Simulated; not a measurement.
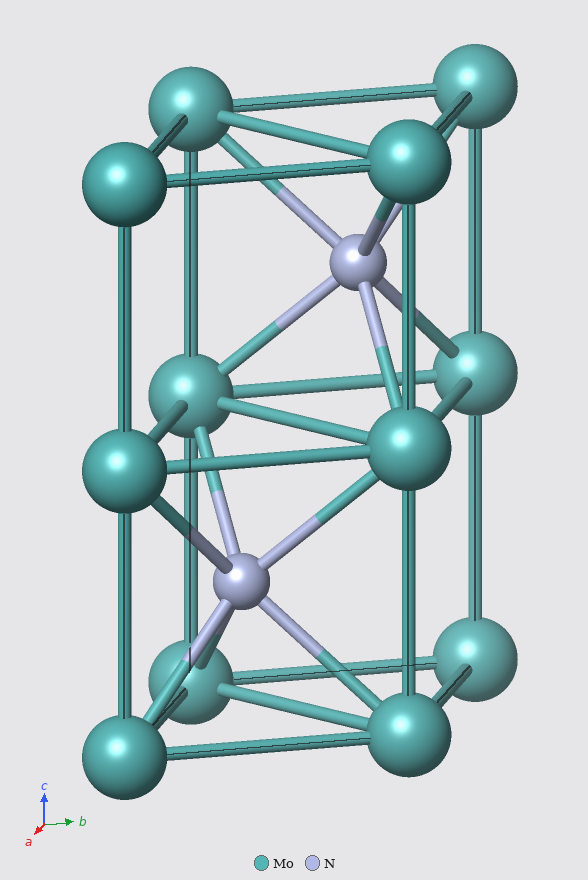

This ball-and-stick model is shown slightly off an axis. Thin lines show the conventional unit cell, with boundary atoms drawn in all their periodic places.

Sticks mark Mo–Mo up to 2.84 Å, Mo–N up to 2.73 Å (cut-off distances).

> Determine the stoichiometry.

MoN. The cell holds 2 Mo, 2 N, counting shared atoms by their share.

> What lattice type does the structure have?

Primitive hexagonal.

> What is the Hermann-Mauguin symbol of the space group?

P6_3/mmc (No. 194), with Mo on 2a and N on 2d.

> What structure family is shown?

Nickel arsenide (NiAs) type.

Starting structure: a structure listed in the Materials Project. This is the structure after a relaxation with DFT PBE+D3(BJ), scalar-relativistic, plane waves, PAW.

Cost: the PBE+D3(BJ) cell relaxation behind this (4 atoms in its input) took 32 s of wall time on one thread of Intel Xeon 6975P-C (Granite Rapids). The host was shared with other jobs. The program was a development build.
